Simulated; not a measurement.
```
Ca O
1.0
     3.28024    0.00000    0.00000
     0.00000    3.28024    0.00000
     0.00000    0.00000    6.71514
Ca O
2 4
Cartesian
  0.0000 0.0000 3.3576
  1.6401 1.6401 0.0000
  0.0000 0.0000 0.7524
  1.6401 1.6401 4.1100
  0.0000 0.0000 5.9627
  1.6401 1.6401 2.6051
```

Space group I4/mmm; a cell that goes back to a database of computed crystals (as listed there, or changed since), not necessarily the ambient phase; not relaxed (largest force 0.9 eV/Å).

Theory: Kohn-Sham DFT of a periodic cell, PBE0, built-in PAW.

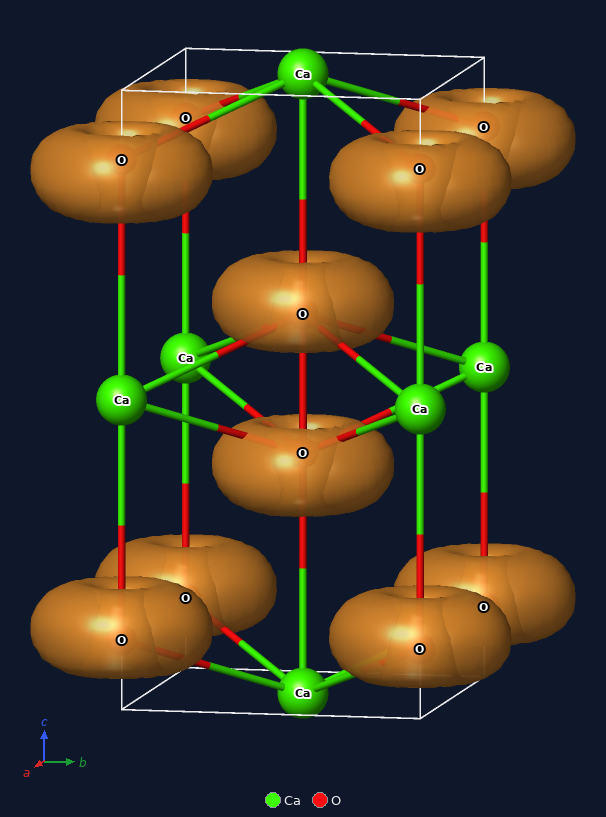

CaO2. Isosurface of the ELF at 0.75 (orange), seen slightly off an axis. Core shells and regions of very low density are left out. Sticks mark near contacts.

In a PAW calculation such maps are meaningful between the atoms, not at the nuclei.

**Identify the bonds, lone pairs and shells in this picture.**

The ELF exceeds this value in four regions wrapped around O (the valence shell of each), counted in one cell of 6 atoms. Regions shared between cells count once.

Values along some short contacts:
O–O (1.50 Å): the ELF peaks at about 0.70 between the atoms. Ca–O (2.44 Å): the ELF is about 0.05 at the midpoint (a closed-shell, largely ionic contact).

**Does the calculation give a band gap?**

It is gapped, with a Kohn–Sham gap of 5.8 eV at the computed k-points (the band edges may lie off the mesh, which would make the gap smaller).

Run time: the run behind this (3 atoms in its input) took 45 s on 2 threads of Intel Xeon at 2.5 GHz (Skylake/Cascade Lake), with a peak memory of 1 GiB. The command was `dft run input.yaml --threads 2 --pin off --max-ram 5632MiB --backend cpu --events-out ev --progress --plain --runs-dir out`. The host was shared, so the time is rough. The program was a development build.
